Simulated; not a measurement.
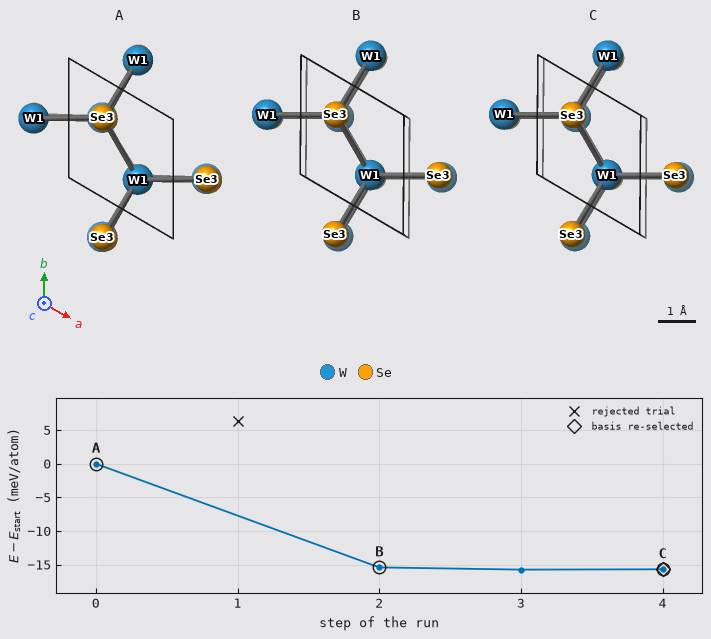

Frames of a relaxation of a crystal of WSe$_{2}$ (built on the database structure type), marked on the history of the run. A ball-and-stick model of the cell of the calculation, seen along the c axis.

Case: shaken.

Method: DFT, PBEsol, plane waves, PAW. Set-up: plane-wave cutoff 420 eV; k-point mesh 6 × 6 × 2; occupations fermi dirac; smearing width 0.05 eV; no spin polarisation; cell and atoms relaxed; force threshold 0.01 eV/Å; at most 120 steps.

Question: What happens along the run?

Answer: The energy falls by 15.7 meV per atom in 2 accepted moves (4 points after the start). Largest force component: 0.99 eV/Å at the start, 0.0023 eV/Å at the end. The pressure goes from −1.44 to 0.00 GPa. The line search rejected the trial step at point 1 of the run, counted from 0. At 1 point the geometry stayed and the basis and grid were re-selected for the new cell (energy shift of less than 0.05 meV per atom at most each time). The atom that moves furthest relative to the cell is a Se atom (0.062 Å roughly along [−3 1 0]). By element the largest moves are Se 0.062 Å, W 0.043 Å. The volume changes by −1.2 %, with a 3.321 → 3.271 Å (−1.5 %), b 3.274 → 3.271 Å (−0.1 %), c 13.218 → 13.213 Å (0.0 %), α 90.8° → 90.0°, β 88.4° → 90.0°, γ 120.4° → 120.0°. Near-neighbour distances that change, for instance: Se–W 2.614 → 2.524 Å, Se–W 2.567 → 2.524 Å, Se–W 2.484 → 2.524 Å, Se–W 2.537 → 2.524 Å. Among the angles between lasting bonds that change: Se–W–Se 138.6° → 136.1°, Se–W–Se 78.4° → 80.8°, W–Se–W 78.4° → 80.8°. The space group (tolerance 0.01 Å) goes from P1 (No. 1) to P6_3/mmc (No. 194). Energy changes below include the shifts from bases selected anew. From step 0 to 2: a Se atom moves most (0.06 Å), volume −1.1 %, energy −15.4 meV per atom. From step 2 to 4: energy −0.3 meV per atom.

The PBEsol relaxation behind this (6 atoms in its input) took 64 s on 2 threads of Intel Xeon at 2.7 GHz, with a peak memory of 0.54 GiB. Launch command: `dft run input.yaml --threads 2 --pin off --max-ram 2211MiB --backend cpu --events-out ev --progress --plain --runs-dir out`. The host was shared, and the program was a development build.
